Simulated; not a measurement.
## Energy of SiC along a shift of atoms along one path

System: SiC (2 atoms in the cell).
Method: DFT PBE, scalar-relativistic, plane waves, PAW, no spin polarisation.

The 7 runs differ only in the geometry, by a shift of atoms along one path in a fixed cell. The shift s is measured from run 4: C2 moves along the Cartesian direction (0.00, 0.00, −1.00). The structure derives from an entry of the Crystallography Open Database.

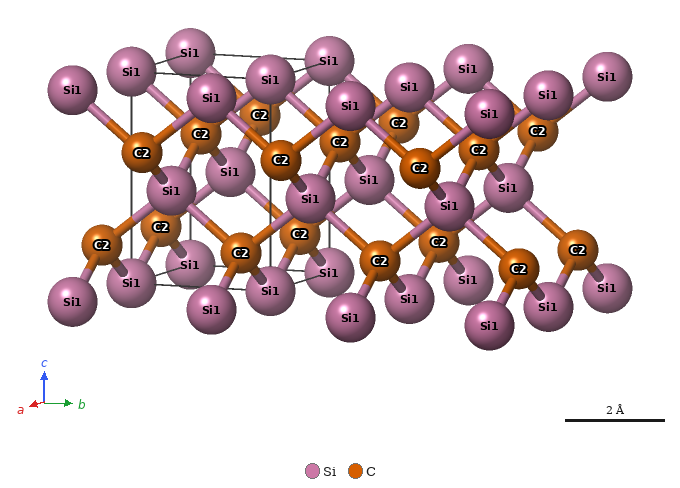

Figure 1. The structure of run 4 (ball-and-stick view of the cell 2 times as large as that of the calculation, set on its symmetry axes, repeated 2 × 3 × 1, seen slightly off an axis; atoms are numbered from 1 in the order of the input).

### Input of run 4
```yaml
crystal:
  lattice:
    - [0.0, 2.174, 2.174]
    - [2.174, 0.0, 2.174]
    - [2.174, 2.174, 0.0]
  atoms:
    - { symbol: Si, position: [0.0, 0.0, 0.0] }
    - { symbol: C, position: [0.775873965, 0.775873965, 0.724126035] }
basis:
  ecutwfc: 420
kpoints:
  mp_grid: { grid: [12, 12, 12] }
hamiltonian:
  xc: pbe
scf:
  occupations: { method: gaussian, width: 0.05 }
output:
  forces: true
  stress: true
  eigenvalues: true
```

Run 2 differs from it as follows:
```diff
-    - { symbol: C, position: [0.775873965, 0.775873965, 0.724126035] }
+    - { symbol: C, position: [0.8017479301, 0.8017479301, 0.6982520699] }
```

### Results, with one run withheld

```tsv
run	shift s of C2 (Å)	free energy per atom, from the lowest run given (meV)	pressure (GPa)	gap on the mesh (eV)	force along the path (eV/Å)
1	−0.1500	314.68	12.91	0.22	4.682
2	−0.1125	?	?	?	?
3	−0.0750	160.80	9.02	0.51	3.496
4	0.0000	54.38	6.36	0.83	2.160
5	0.0375	20.49	5.52	1.00	1.453
6	0.0750	0.00	5.01	1.18	0.730
7	0.2625	101.32	7.53	0.66	−2.843
```

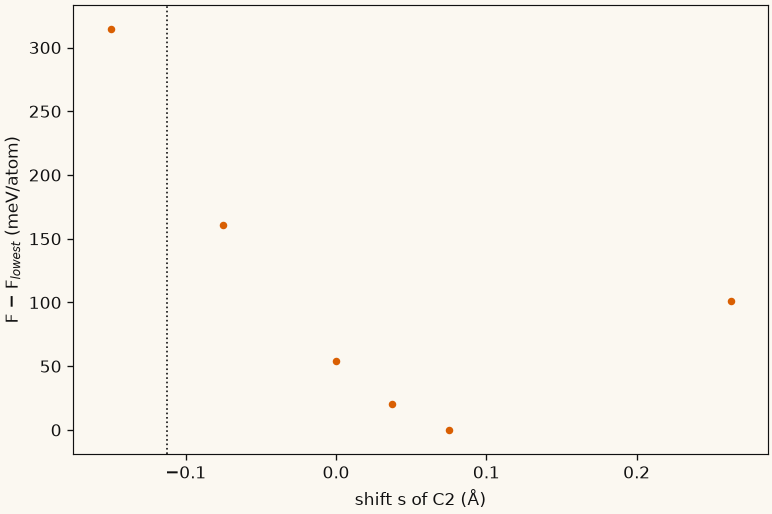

Figure 2. Free energy per atom of the runs given; the dotted line marks run 2.

Estimate the energy of run 2 from the others.

A cubic polynomial in the coordinate, fitted to the 6 runs given, misses them by at most 0.30 meV per atom. With x = s − 0.0250, it reads F = 30.573 − 849.27 x + 4598 x² + 978.31 x³ (meV per atom). At run 2 it gives 231.74 meV per atom, and the run itself gives 232.18. The slope of the fit gives a force −dF/ds of 4.116 eV/Å along the path (summed over the atoms that move), and the printed forces give 4.111 eV/Å. The fit has its minimum at s = 0.1148 Å. The gap on the mesh lies between 0.22 eV (run 1) and 1.18 eV (run 6); run 2 has 0.36 eV. These are gaps of this functional on this mesh, which can miss the band edges; they aren't the measured gap.

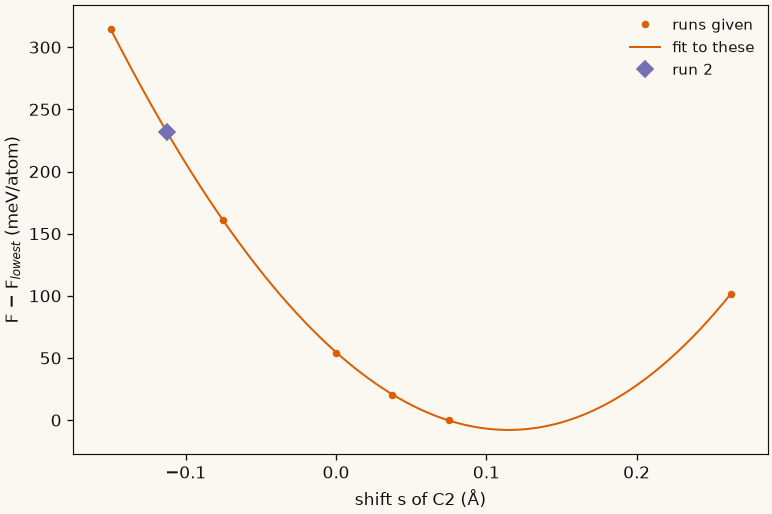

Figure 3. The fit and the withheld run.

### Output, shortened to warnings, some set-up lines, iterations and results (run 2)
```
Basis set: ecut = 420 eV, 411 PW (Γ), exchange–correlation on 48×48×48 points (8 copies of the dense FFT grid, shifted against one another)
Symmetry: 4 space group operations
k-points: 280 of 1728 (time reversal used)
Initial density: superposition of atomic densities (neutral atoms: chi_scale 0, normalization atom), corrected by the library's trained network
[...]
SCF iter   1: F=—  HF=-886.675107 eV  |F-HF|=—  |Δ(HF+E_count)|=         —  Δρ=2.15e-3  dr2=5.88e-4  ethr=1.77e-3  ⟨swp⟩=5.6  Hψ=18523  notcnv=0
SCF iter   2: F=—  HF=-886.675355 eV  |F-HF|=—  |Δ(HF+E_count)|=   2.49e-4  Δρ=9.82e-4  dr2=9.62e-5  ethr=7.35e-6  ⟨swp⟩=2.1  Hψ=5178  notcnv=0
SCF iter   3: F=—  HF=-886.675412 eV  |F-HF|=—  |Δ(HF+E_count)|=   5.61e-5  Δρ=4.69e-4  dr2=1.48e-5  ethr=1.20e-6  ⟨swp⟩=2.3  Hψ=3353  notcnv=0
SCF iter   4: F=—  HF=-886.675439 eV  |F-HF|=—  |Δ(HF+E_count)|=   2.71e-5  Δρ=2.07e-4  dr2=3.24e-6  ethr=1.85e-7  ⟨swp⟩=2.0  Hψ=3113  notcnv=0
SCF iter   5: F=—  HF=-886.675444 eV  |F-HF|=—  |Δ(HF+E_count)|=   5.45e-6  Δρ=5.00e-5  dr2=2.31e-7  ethr=4.05e-8  ⟨swp⟩=2.5  Hψ=3454  notcnv=0
SCF iter   6: F=-886.675444 eV  HF=-886.675444 eV  |F-HF|=1.88e-9  |Δ(HF+E_count)|=   2.68e-7  Δρ=5.48e-6  dr2=3.52e-9  ethr=1.25e-9  ⟨swp⟩=5.0  Hψ=11289  notcnv=0
SCF 1 converged in 6 iterations: F = -886.675444 eV  dr2 = 3.52e-9
SCF converged after 6 iterations
Free energy (F): -886.675444 eV
Harris-Foulkes:  -886.675444 eV  (|F-HF|=1.88e-9)
Internal energy: -886.675444 eV  (E = F + TS)
E sigma→0 (E₀):  -886.675444 eV
Fermi energy:    10.592634 eV
--- Per-component energies (eV) ---
  E_band       = 29.039451
  E_kinetic    = 136.767287
  E_local      = -106.060563  (includes V_loc(G=0)·N_el)
  E_nonlocal   = 52.390843
  E_hartree    = 32.479617
  E_xc         = -105.771522
  E_vxc        = -109.696301  (∫ρ·V_xc dr)
  E_paw        = -612.193643  (= ΣΔE_a)
  E_vpaw       = -9.321388  (= ΣTr[D̂ρ^β])
  E_aug_tail   = 0.000015  (compensation charges beyond the density's cutoff)
  E_ewald      = -284.287479
  E_smearing   = -0.000000  (= −TS)
  E_closure    = -0.000000  (closes the sum)
  Σ components = -886.675444   (vs F -886.675444, Δ=0.00e0)
--- Forces (eV/Å), atoms counted from 1 ---
  atom   1  Si    -0.00000000     0.00000000     4.11095768
  atom   2  C      0.00000000     0.00000000    -4.11086626
  max |Σ_I F_I| component: 9.14e-5 eV/Å
--- Stress (GPa, compression-positive) ---
       13.998144      16.046627       0.000000
       16.046627      13.998144       0.000000
       -0.000000       0.000000       4.452110
  P = ⅓ Tr σ = 10.8161 GPa (108.161 kbar)
```

Cost: 7 timed runs behind this (PBE single point; inputs of 2 atoms) took 3.7 to 4 s of wall time each (median 3.9 s), on one thread (processor not recorded). The program was a development build.
